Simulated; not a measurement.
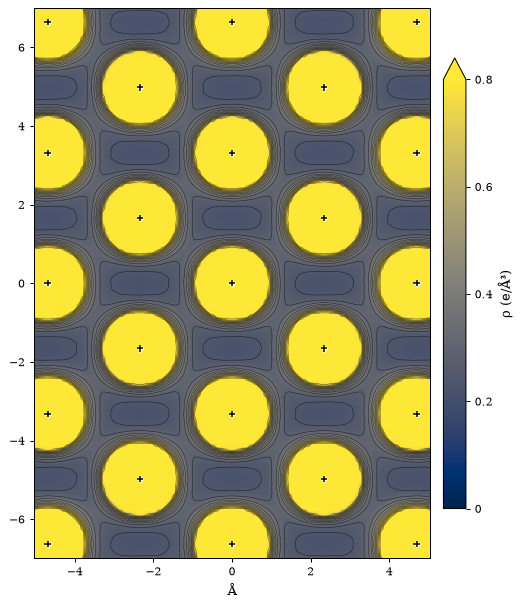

The valence charge density (pseudo) on a plane through atoms (crosses mark nuclei in the plane).

Method: DFT PBE, scalar-relativistic, plane waves, PAW.

Candidates:
A. Mg3Sb2, a = 4.59 Å, b = 4.59 Å, c = 7.27 Å, α = 90.00°, β = 90.00°, γ = 120.00°. Space group P-3m1.
B. Ta, a = 9.39 Å, b = 9.39 Å, c = 9.39 Å, α = 60.00°, β = 60.00°, γ = 60.00°. Space group Im-3m; a cell that goes back to a database of computed crystals (as listed there, or changed since), not necessarily the ambient phase.

### Which system is this?

Candidate B: Ta on the (011̄) plane of the calculation cell, which holds Ta. Ta–Ta (2.87 Å): ρ is about 0.3 e/Å³ halfway.

Of two timed runs behind this, the shorter took 23 s of wall time and the longer 66 s, on 1 to 4 threads of AMD EPYC 7B13 (Zen 3) or Intel Xeon 6975P-C (Granite Rapids). Shared hosts; development build.
